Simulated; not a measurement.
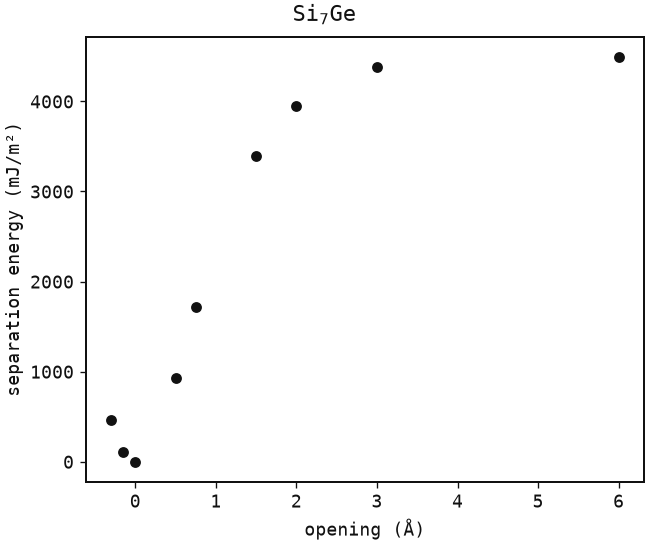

The figure shows the separation energy against opening for Si₇Ge, space group P-43m (No. 215).

Starting cell:
```xyz
16
Lattice="0.0000 -5.4680 0.0000 0.0000 0.0000 -5.4680 10.9359 0.0000 0.0000" Properties=species:S:1:pos:R:3 pbc="T T T"
Si    0.6902   -4.0877   -4.0877
Si    6.1582   -4.0877   -4.0877
Si   10.2459   -2.7340   -2.7340
Si    4.7779   -2.7340   -2.7340
Si    2.0439   -2.7340    0.0000
Si    7.5119   -2.7340    0.0000
Si    2.0439    0.0000   -2.7340
Si    7.5119    0.0000   -2.7340
Si    3.3976   -4.0877   -1.3803
Si    8.8656   -4.0877   -1.3803
Si    3.3976   -1.3803   -4.0877
Si    8.8656   -1.3803   -4.0877
Si    0.6902   -1.3803   -1.3803
Si    6.1582   -1.3803   -1.3803
Ge   10.2459    0.0000    0.0000
Ge    4.7779    0.0000    0.0000
```

Computed with an electronic-structure code: rigid opening of a crystal across a plane by lengthening cell vector c along the normal, one cut a cell, unrelaxed, by plane-wave density functional theory with PAW datasets, free energies less that of the undisturbed cell; scalar-relativistic. Level: r2SCAN, no spin polarisation.

- wave cutoff: 500 eV
- k mesh: 6×6×3
- occupations: Gaussian
- smearing width: 0.05 eV
- k shift: (0, 0, 0) (mesh steps)
- start: relaxed
- height of the cut: 0 (fraction of cell vector c)

The points at opening 0.25 Å, 1.00 Å and 4.50 Å are left out of the plot. What values does the calculation give there?

| opening (Å) | separation energy (mJ/m²) |
| --- | --- |
| 0.25 | 266.5 |
| 1.00 | 2395.7 |
| 4.50 | 4487.3 |

Note: gap closes along the scan on a mesh chosen for the insulator; odd k mesh can miss points on the zone edge.

Timing: 12 of the runs behind this (r2SCAN single point; inputs of 16 atoms) took 19 to 40 s of wall time each (median 26 s), on 2 threads of Intel Xeon 6975P-C (Granite Rapids). Launch command: `dft run input.yaml --threads 2 --pin off --max-ram 5120MiB --backend cpu --events-out ev --progress --plain --runs-dir out`. The hosts were shared, so the times are rough. The program was a development build.
